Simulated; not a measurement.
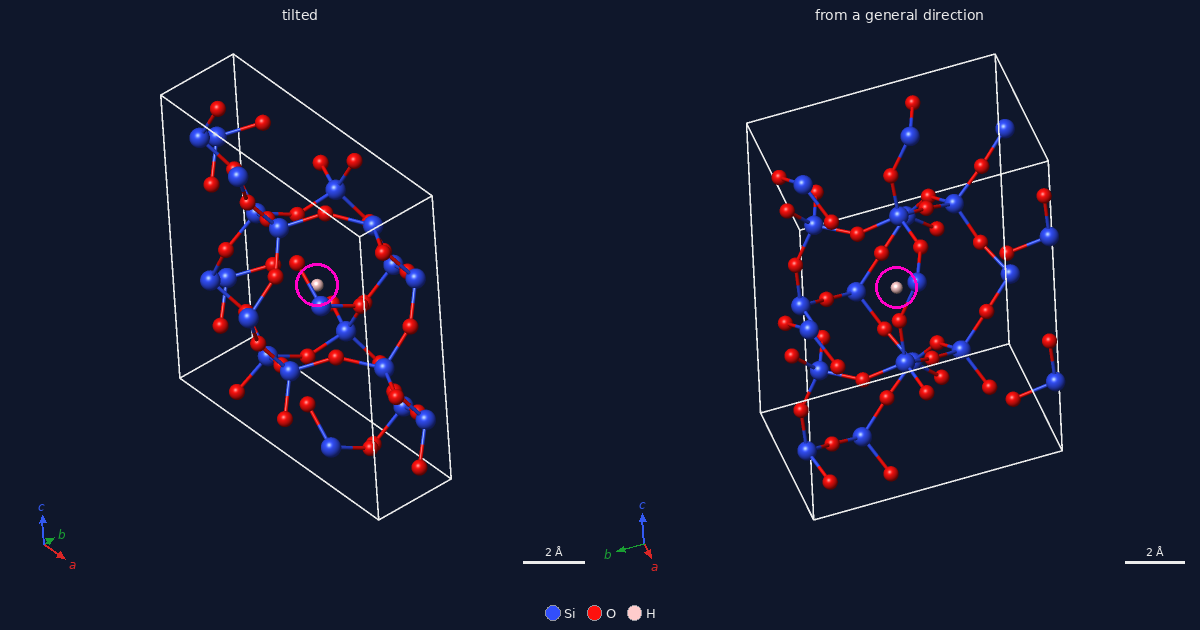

The image is a ball-and-stick drawing of a crystal, viewed slightly off an axis and from a general direction. Lines trace the edges of the supercell. The host is SiO2, in a cell of 48 sites, and the cell is neutral. A ring marks the defect's site.

> How does this supercell depart from the perfect host?

An interstitial hydrogen atom. It has no bonds drawn to it.

Results below were computed with an electronic-structure code, DFT PBE, scalar-relativistic, plane waves, PAW; the settings were 420 eV cutoff, k-points on a 2×2×2 grid, Gaussian smearing of 0.01 eV, collinear spins.

> Does the defect carry a magnetic moment?

Yes, a net moment of 1.0 μB per cell in this solution.

The atoms were relaxed in the host's cell with DFT PBE, scalar-relativistic, plane waves, PAW.

Run time: the PBE relaxation behind this (49 atoms in its input) needed 3.2 min of wall time on 4 threads of Intel Xeon 6975P-C (Granite Rapids), with a peak memory of 3 GiB. The machine was shared, and the program was a development build.
